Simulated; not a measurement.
# Run report: AlNi, geometry relaxation (part 1 of 3)

The run: geometry relaxation of AlNi (slab, 16 atoms in the cell). Method and program: DFT LDA, scalar-relativistic, plane waves, PAW, no spin polarisation.

The structure derives from an entry of the Crystallography Open Database. The input holds or restrains some coordinates.

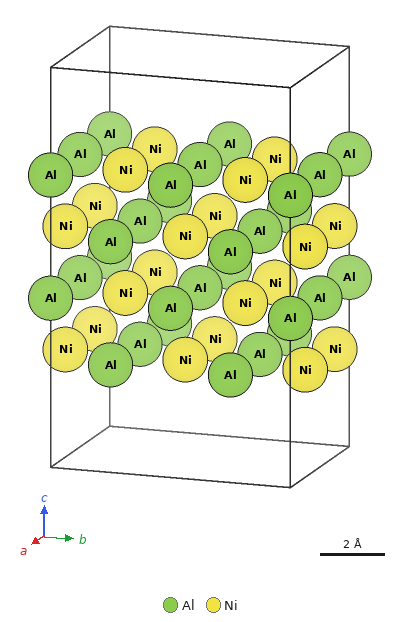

**Figure 1.** The input geometry (spheres-only view of the 1 × 2 repeat of the cell, with the vacuum cut short, seen slightly off an axis). An atom can appear more than once, as a periodic image.

**The input**
```yaml
crystal:
  lattice:
    - [5.6652330149, 0.0, 0.0]
    - [0.0, 4.0059246819, 0.0]
    - [0.0, 0.0, 23.0088870228]
  atoms:
    - { symbol: Al, position: [0.0, 0.5, 0.3694224754] }
    - { symbol: Al, position: [0.5, 0.5, 0.3694224754] }
    - { symbol: Ni, position: [0.25, 0.0, 0.3694224754] }
    - { symbol: Ni, position: [0.75, 0.0, 0.3694224754] }
    - { symbol: Al, position: [0.0, 0.0, 0.4564741585] }
    - { symbol: Al, position: [0.5, 0.0, 0.4564741585] }
    - { symbol: Ni, position: [0.25, 0.5, 0.4564741585] }
    - { symbol: Ni, position: [0.75, 0.5, 0.4564741585] }
    - { symbol: Al, position: [0.0, 0.5, 0.5435258415] }
    - { symbol: Al, position: [0.5, 0.5, 0.5435258415] }
    - { symbol: Ni, position: [0.25, 0.0, 0.5435258415] }
    - { symbol: Ni, position: [0.75, 0.0, 0.5435258415] }
    - { symbol: Al, position: [0.0, 0.0, 0.6305775246] }
    - { symbol: Al, position: [0.5, 0.0, 0.6305775246] }
    - { symbol: Ni, position: [0.25, 0.5, 0.6305775246] }
    - { symbol: Ni, position: [0.75, 0.5, 0.6305775246] }
basis:
  ecutwfc: 420
kpoints:
  mp_grid: { grid: [5, 7, 1] }
hamiltonian:
  xc: lda
scf:
  occupations: { method: gaussian, width: 0.1 }
output:
  forces: true
  eigenvalues: true
  write_density: true
  write_potential: true
  elf: true
  volumetric_format: npy
relax:
  adjacent_minimum: "off"
  f_tol: 0.03
  max_steps: 70
  constraints: [{ sites: [0, 1, 2, 3, 4, 5, 6, 7] }]
efield:
  axis: 3
  dipole_correction: true
```

Machine: 2 threads of Arm Neoverse V1, 24 GiB of memory available, shared host.

Launch command:
```bash
dft run input.yaml --threads 2 --pin off --max-ram 5120MiB --backend cpu --events-out ev --progress --plain --runs-dir out
```

**The program's output**
```
Engine: dft, aarch64-unknown-linux-gnu
Pseudopotentials: kind: paw
Pseudopotential: Al, paw, valence charge 3, recommended cutoff 420 eV (normal), Al.paw
Pseudopotential: Ni, paw, valence charge 18, recommended cutoff 420 eV (normal), Ni.paw
Functional definition: SPW92
  exchange = slater_x
  correlation = pw_c
Crystal: 16 atoms, lattice volume = 522.175 Å³
Basis set: ecut = 420 eV, 10279 PW (Γ)
Bands: 101, of which v1, the nominal top of the filled ones, is band 84 counted from 1 (83 counted from 0)
Symmetry: 8 space group operations
k-points: 12 of 35
Non-local potential: Al, projectors of the file, l = 0: 2, l = 1: 2, l = 2: 1
Non-local potential: Ni, projectors of the file, l = 0: 3, l = 1: 2, l = 2: 3, l = 3: 1
PAW form: soft (Blöchl's): semilocal exchange-correlation on the pseudo side does not see the compensation charge
PAW frozen core: Al, regenerated for the run's functional, and the local potential with it (the file was generated under x = pbe(κ = 0.804, μ = 0.2195149727645171), c = pbe(β = 0.06672455060314922))
PAW frozen core: Ni, regenerated for the run's functional, and the local potential with it (the file was generated under x = pbe(κ = 0.804, μ = 0.2195149727645171), c = pbe(β = 0.06672455060314922))
PAW one-centre angular grid: Al, 110 points (default); XC on 64 Gauss nodes
PAW one-centre angular grid: Ni, 590 points (default); XC on 64 Gauss nodes
Initial density: superposition of atomic densities (neutral atoms: chi_scale 0, normalization atom), corrected by the library's trained network
Initial wavefunctions: pseudopotential atomic-orbital guess
Functional: x = slater, c = lda
SCF iter   1: F=—  HF=-50295.678826 eV  |F-HF|=—  |Δ(HF+E_count)|=         —  Δρ=1.05e-2  dr2=3.75e-1  ethr=1.77e-3  p=0.000 e·Å  D=8.10e-14 V/Å  ΔV_dip=-0.00 eV  dr2_dipole=1.29e-8  V_vac-E_F(+/−)=5.15/5.15 eV  ⟨swp⟩=10.5  Hψ=6110  notcnv=0  defer=11
efield: sawtooth ramp at fractional position 0.9500 (placed from the atoms, in the widest stretch of the axis that holds none; the zero of the levels goes with the place), width 0.1000; the density the first Hamiltonian is built on has a dipole p = 0.000 e·Å; the dipole correction subtracts the counter field D = 8.10e-14 V/Å, which shifts the + side's vacuum level by -0.00 eV against the − side's; the planar-averaged density in the ramp window peaks in size at 4.3e-5 e/Å³
preconditioner: auto → LDOS  [metal: Δε(μ)=0.064 eV  Ē_g=5.986 eV  σ=0.100 eV  W_gap=0.34  n_scr=110 (ndim 8)  ℏωp=16.6 eV  f_vac=0.575  D(μ)=12.38/eV (n_scr^D=78)  β→1.0]
SCF iter   2: F=—  HF=-50295.744976 eV  |F-HF|=—  |Δ(HF+E_count)|=   6.61e-2  Δρ=1.53e-2  dr2=6.80e-1  ethr=2.23e-4  p=0.000 e·Å  D=3.67e-5 V/Å  ΔV_dip=-0.00 eV  dr2_dipole=6.13e-7  V_vac-E_F(+/−)=5.13/5.13 eV  ⟨swp⟩=2.2  Hψ=2444  notcnv=0  defer=124
SCF iter   3: F=—  HF=-50295.645776 eV  |F-HF|=—  |Δ(HF+E_count)|=   9.92e-2  Δρ=2.45e-3  dr2=2.13e-2  ethr=2.23e-4  p=0.000 e·Å  D=6.76e-6 V/Å  ΔV_dip=-0.00 eV  dr2_dipole=1.31e-7  V_vac-E_F(+/−)=5.12/5.12 eV  ⟨swp⟩=2.4  Hψ=1928  notcnv=0  defer=124
SCF iter   4: F=—  HF=-50295.641566 eV  |F-HF|=—  |Δ(HF+E_count)|=   4.21e-3  Δρ=4.25e-4  dr2=1.52e-3  ethr=1.27e-5  p=0.000 e·Å  D=3.05e-6 V/Å  ΔV_dip=-0.00 eV  dr2_dipole=5.54e-8  V_vac-E_F(+/−)=5.11/5.11 eV  ⟨swp⟩=2.2  Hψ=1954  notcnv=0  defer=124
SCF iter   5: F=—  HF=-50295.641756 eV  |F-HF|=—  |Δ(HF+E_count)|=   1.91e-4  Δρ=4.85e-4  dr2=1.21e-3  ethr=9.05e-7  p=0.000 e·Å  D=4.70e-7 V/Å  ΔV_dip=-0.00 eV  dr2_dipole=1.16e-9  V_vac-E_F(+/−)=5.11/5.11 eV  ⟨swp⟩=2.5  Hψ=2383  notcnv=0  defer=123
SCF iter   6: F=—  HF=-50295.641731 eV  |F-HF|=—  |Δ(HF+E_count)|=   2.53e-5  Δρ=2.30e-4  dr2=2.67e-4  ethr=7.22e-7  p=-0.000 e·Å  D=-1.30e-7 V/Å  ΔV_dip=0.00 eV  dr2_dipole=9.94e-10  V_vac-E_F(+/−)=5.12/5.12 eV  ⟨swp⟩=1.7  Hψ=1271  notcnv=0  defer=123
SCF iter   7: F=-50295.641726 eV  HF=-50295.641729 eV  |F-HF|=3.28e-6  |Δ(HF+E_count)|=   1.94e-6  Δρ=3.15e-5  dr2=3.96e-6  ethr=1.34e-8  p=0.000 e·Å  D=3.86e-7 V/Å  ΔV_dip=-0.00 eV  dr2_dipole=4.67e-10  V_vac-E_F(+/−)=5.12/5.12 eV  ⟨swp⟩=29.0  Hψ=15068  notcnv=0
SCF 1 converged in 7 iterations: F = -50295.641726 eV  dr2 = 3.96e-6
  greatest PAW one-centre occupation: 1.002 electrons in one spin orbital (limit 2), on the Ni atom at site 11 (counted from 0), in its partial waves of l = 1
relax step   1: F+E_penalty+E_count = -50295.64172560 eV  Δ(F+E_penalty+E_count) = +0.000e0 eV  max|allowed force component| = 8.041e-1 eV/Å  Δτ_max = 0.0000 Å  (7 SCF iters, dr2 threshold 2.25e-5 eV, accepted)
Initial density: handed on by an earlier stage of this run
Initial wavefunctions: those handed on with the density
iter 1 solved again at ethr=9.53e-5 eV; its pass at ethr=3.10e-3 eV (dr2=1.60e-1 eV) is discarded
SCF iter   1: F=—  HF=-50295.750826 eV  |F-HF|=—  |Δ(HF+E_count)|=         —  Δρ=3.24e-3  dr2=1.35e-1  ethr=9.53e-5  p=0.000 e·Å  D=3.82e-6 V/Å  ΔV_dip=-0.00 eV  dr2_dipole=3.47e-2  V_vac-E_F(+/−)=5.11/5.11 eV  ⟨swp⟩=2.0  Hψ=4022  notcnv=0  defer=113
efield: sawtooth ramp at fractional position 0.9500 (handed on by an earlier solve), width 0.1000; the density the first Hamiltonian is built on has a dipole p = 0.000 e·Å; the dipole correction subtracts the counter field D = 3.82e-6 V/Å, which shifts the + side's vacuum level by -0.00 eV against the − side's; the planar-averaged density in the ramp window peaks in size at 5.5e-6 e/Å³
preconditioner: auto → LDOS  [metal: Δε(μ)=0.050 eV  Ē_g=6.018 eV  σ=0.100 eV  W_gap=0.27  n_scr=110 (ndim 8)  ℏωp=16.6 eV  f_vac=0.576  D(μ)=12.66/eV (n_scr^D=90)  β→1.0]
SCF iter   2: F=—  HF=-50295.745546 eV  |F-HF|=—  |Δ(HF+E_count)|=   5.28e-3  Δρ=2.28e-3  dr2=4.01e-2  ethr=8.02e-5  p=0.008 e·Å  D=2.70e-3 V/Å  ΔV_dip=-0.06 eV  dr2_dipole=2.89e-3  V_vac-E_F(+/−)=5.05/5.11 eV  ⟨swp⟩=2.0  Hψ=1786  notcnv=0  defer=113
SCF iter   3: F=—  HF=-50295.740036 eV  |F-HF|=—  |Δ(HF+E_count)|=   5.51e-3  Δρ=2.17e-3  dr2=2.60e-2  ethr=2.39e-5  p=0.006 e·Å  D=2.19e-3 V/Å  ΔV_dip=-0.05 eV  dr2_dipole=4.57e-3  V_vac-E_F(+/−)=5.06/5.11 eV  ⟨swp⟩=2.3  Hψ=1949  notcnv=0  defer=115
SCF iter   4: F=—  HF=-50295.738670 eV  |F-HF|=—  |Δ(HF+E_count)|=   1.37e-3  Δρ=5.11e-4  dr2=3.52e-3  ethr=1.55e-5  p=0.007 e·Å  D=2.30e-3 V/Å  ΔV_dip=-0.05 eV  dr2_dipole=9.48e-4  V_vac-E_F(+/−)=5.06/5.12 eV  ⟨swp⟩=2.0  Hψ=1427  notcnv=0  defer=119
SCF iter   5: F=—  HF=-50295.738459 eV  |F-HF|=—  |Δ(HF+E_count)|=   2.12e-4  Δρ=1.41e-4  dr2=2.44e-4  ethr=2.09e-6  p=0.008 e·Å  D=2.67e-3 V/Å  ΔV_dip=-0.06 eV  dr2_dipole=7.65e-5  V_vac-E_F(+/−)=5.06/5.12 eV  ⟨swp⟩=2.0  Hψ=1669  notcnv=0  defer=119
SCF iter   6: F=—  HF=-50295.738582 eV  |F-HF|=—  |Δ(HF+E_count)|=   1.24e-4  Δρ=7.01e-5  dr2=2.02e-5  ethr=1.45e-7  p=0.008 e·Å  D=2.79e-3 V/Å  ΔV_dip=-0.06 eV  dr2_dipole=1.25e-6  V_vac-E_F(+/−)=5.05/5.12 eV  ⟨swp⟩=2.2  Hψ=1758  notcnv=0  defer=119
SCF iter   7: F=-50295.738624 eV  HF=-50295.738617 eV  |F-HF|=7.17e-6  |Δ(HF+E_count)|=   3.47e-5  Δρ=1.99e-5  dr2=1.41e-6  ethr=1.20e-8  p=0.008 e·Å  D=2.79e-3 V/Å  ΔV_dip=-0.06 eV  dr2_dipole=4.65e-8  V_vac-E_F(+/−)=5.05/5.12 eV  ⟨swp⟩=25.7  Hψ=13827  notcnv=0
SCF 2 converged in 7 iterations: F = -50295.738624 eV  dr2 = 1.41e-6
  greatest PAW one-centre occupation: 1.002 electrons in one spin orbital (limit 2), on the Ni atom at site 7 (counted from 0), in its partial waves of l = 1
relax step   2: F+E_penalty+E_count = -50295.73862401 eV  Δ(F+E_penalty+E_count) = -9.690e-2 eV  max|allowed force component| = 5.162e-1 eV/Å  Δτ_max = 0.0563 Å  (7 SCF iters, dr2 threshold 4.04e-5 eV, accepted)
SCF iter   1: F=—  HF=-50295.838939 eV  |F-HF|=—  |Δ(HF+E_count)|=         —  Δρ=4.73e-3  dr2=3.92e-1  ethr=2.25e-3  p=0.008 e·Å  D=2.79e-3 V/Å  ΔV_dip=-0.06 eV  dr2_dipole=1.14e-1  V_vac-E_F(+/−)=5.04/5.10 eV  ⟨swp⟩=4.3  Hψ=2753  notcnv=0  defer=99
efield: sawtooth ramp at fractional position 0.9500 (handed on by an earlier solve), width 0.1000; the density the first Hamiltonian is built on has a dipole p = 0.008 e·Å; the dipole correction subtracts the counter field D = 2.79e-3 V/Å, which shifts the + side's vacuum level by -0.06 eV against the − side's; the planar-averaged density in the ramp window peaks in size at 2.8e-6 e/Å³
preconditioner: auto → LDOS  [metal: Δε(μ)=0.010 eV  Ē_g=6.042 eV  σ=0.100 eV  W_gap=0.06  n_scr=110 (ndim 8)  ℏωp=16.6 eV  f_vac=0.576  D(μ)=12.62/eV (n_scr^D=90)  β→1.0]
SCF iter   2: F=—  HF=-50295.810358 eV  |F-HF|=—  |Δ(HF+E_count)|=   2.86e-2  Δρ=2.84e-3  dr2=6.38e-2  ethr=2.33e-4  p=0.023 e·Å  D=7.88e-3 V/Å  ΔV_dip=-0.18 eV  dr2_dipole=3.63e-3  V_vac-E_F(+/−)=4.93/5.11 eV  ⟨swp⟩=2.2  Hψ=2079  notcnv=0  defer=123
SCF iter   3: F=—  HF=-50295.802454 eV  |F-HF|=—  |Δ(HF+E_count)|=   7.90e-3  Δρ=3.46e-3  dr2=5.64e-2  ethr=3.80e-5  p=0.021 e·Å  D=7.37e-3 V/Å  ΔV_dip=-0.17 eV  dr2_dipole=7.80e-3  V_vac-E_F(+/−)=4.94/5.11 eV  ⟨swp⟩=2.8  Hψ=2110  notcnv=0  defer=123
SCF iter   4: F=—  HF=-50295.797538 eV  |F-HF|=—  |Δ(HF+E_count)|=   4.92e-3  Δρ=6.76e-4  dr2=5.82e-3  ethr=3.36e-5  p=0.022 e·Å  D=7.77e-3 V/Å  ΔV_dip=-0.18 eV  dr2_dipole=1.55e-3  V_vac-E_F(+/−)=4.94/5.12 eV  ⟨swp⟩=2.0  Hψ=1590  notcnv=0  defer=123
SCF iter   5: F=—  HF=-50295.797259 eV  |F-HF|=—  |Δ(HF+E_count)|=   2.79e-4  Δρ=1.73e-4  dr2=6.35e-4  ethr=3.46e-6  p=0.024 e·Å  D=8.28e-3 V/Å  ΔV_dip=-0.19 eV  dr2_dipole=2.35e-4  V_vac-E_F(+/−)=4.93/5.12 eV  ⟨swp⟩=2.0  Hψ=1736  notcnv=0  defer=120
SCF iter   6: F=—  HF=-50295.797460 eV  |F-HF|=—  |Δ(HF+E_count)|=   2.01e-4  Δρ=9.49e-5  dr2=4.54e-5  ethr=3.78e-7  p=0.024 e·Å  D=8.49e-3 V/Å  ΔV_dip=-0.20 eV  dr2_dipole=6.87e-6  V_vac-E_F(+/−)=4.92/5.12 eV  ⟨swp⟩=2.1  Hψ=1372  notcnv=0  defer=117
SCF iter   7: F=-50295.797505 eV  HF=-50295.797506 eV  |F-HF|=1.08e-6  |Δ(HF+E_count)|=   4.60e-5  Δρ=3.15e-5  dr2=5.76e-6  ethr=9.91e-9  p=0.025 e·Å  D=8.52e-3 V/Å  ΔV_dip=-0.20 eV  dr2_dipole=2.10e-7  V_vac-E_F(+/−)=4.92/5.12 eV  ⟨swp⟩=30.9  Hψ=14680  notcnv=0
SCF 3 converged in 7 iterations: F = -50295.797505 eV  dr2 = 5.76e-6
relax step   3: F+E_penalty+E_count = -50295.79750451 eV  Δ(F+E_penalty+E_count) = -5.888e-2 eV  max|allowed force component| = 1.142e-1 eV/Å  Δτ_max = 0.0923 Å  (7 SCF iters, dr2 threshold 1.67e-5 eV, accepted)
```

Timing: the LDA relaxation behind this (16 atoms in its input) took 4.6 min on 2 threads of Arm Neoverse V1. The machine was shared, and the program was a development build.
